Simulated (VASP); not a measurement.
System: wurtzite AlN, space group P6_3mc (No. 186), 4 atoms in the cell.

```
Al N
1.0
     3.11310    0.00000    0.00000
    -1.55655    2.69603    0.00000
     0.00000    0.00000    4.98181
Al N
2 2
Cartesian
  0.0000 1.7974 4.9768
  1.5566 0.8987 2.4859
  0.0000 1.7974 1.8981
  1.5566 0.8987 4.3890
```

VASP; r2SCAN, VASP PAW PBE potentials, release 64 (Al, N), no spin polarisation, no spin-orbit coupling, 12×12×6 k mesh, 520 eV cutoff, Gaussian smearing of 0.03 eV.

What does the calculation give for the electronic structure?

There is a gap; over the k points computed it is 4.87 eV (direct to within 0.02 eV). Within the window shown, the tallest peak of the filled states lies 0.9 eV under the valence-band top, at about 3.9 states per eV and cell.

The PAW data sets were made with another functional. LDA, GGA and most meta-GGA functionals understate gaps.

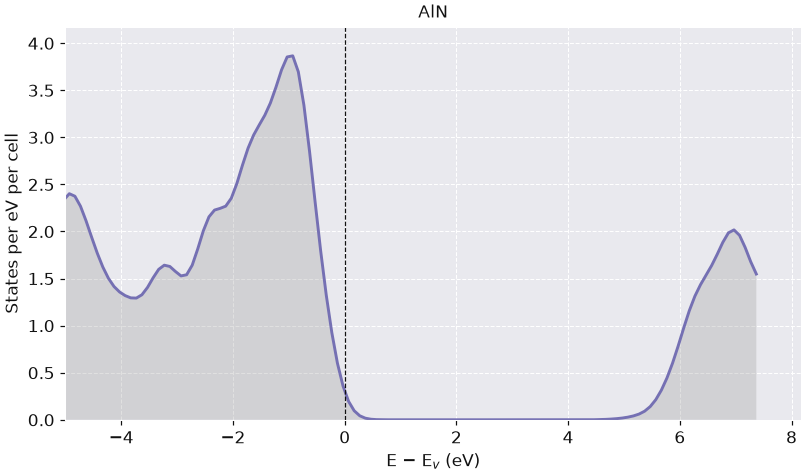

Density of states. Energies are counted from the top of the valence band. The DOS curve is built from the levels of the k mesh with Gaussians 0.55 eV wide, which also blur the band edges; ripples of that width can come from the mesh.

Run time: the r2SCAN band structure behind this (4 atoms in its input) needed 1.8 min of wall time on one MPI rank of Intel Xeon 6975P-C (Granite Rapids). The command was `mpirun -np 1 vasp_std > vasp.out`. The host was shared, so the time is rough.
